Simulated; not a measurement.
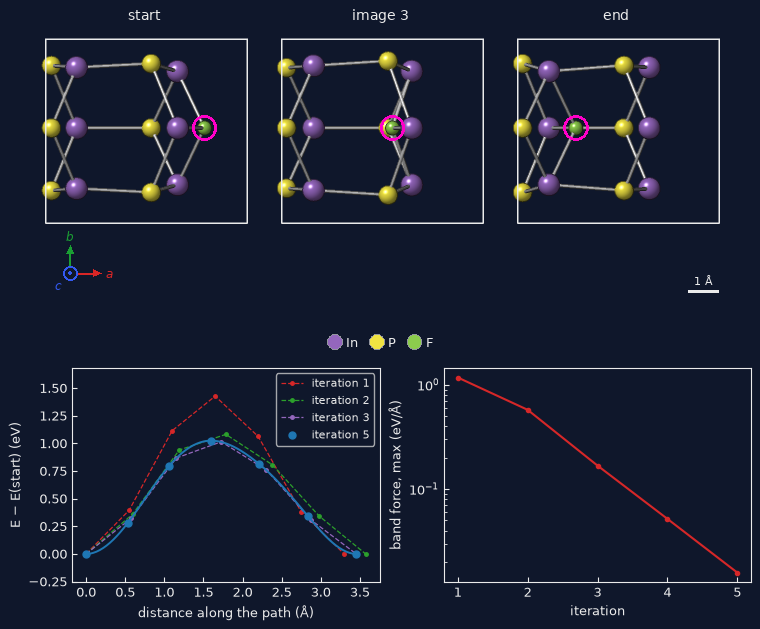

A search for the minimum-energy path of a defect cell of composition In6P6F (cell charge −1) (13 atoms in the cell) by the nudged elastic band. Images are numbered from 0 (start) to 6 (end). The plot follows the band through its iterations. Style: ball-and-stick. Shown: the simulation cell (origin moved), along the c axis. The moving atom is ringed, with any periodic copies. Bonds to atoms that aren't drawn are left out.

Method: DFT PBEsol, scalar-relativistic, plane waves, PAW. Run with plane-wave cutoff 420 eV; k-point mesh 2 × 2 × 2; Gaussian smearing 0.02 eV; 5 movable images; climbing image.

Judge this run.

The run is converged, with reservations. The band converged in 5 iterations. The largest component of the band force went from 1.2 to 0.016 eV/Å. The climbing image converged on the top of the path. Its curvatures weren't checked. The first iteration put the highest image at 1.43 eV. The two ends have the same energy, and the highest point, image 3, lies 1.02 eV above the start.

Limits of the set-up: the periodic images lie only 6.8 Å apart, so the values are limited by the cell's size; the cell is charged, on a uniform background, and energies carry no finite-size correction.

Cost: 79 s on 4 threads of Intel(R) Xeon(R) CPU @ 2.80GHz (Skylake/Cascade Lake), on a shared host, peak memory 1.4 GiB.
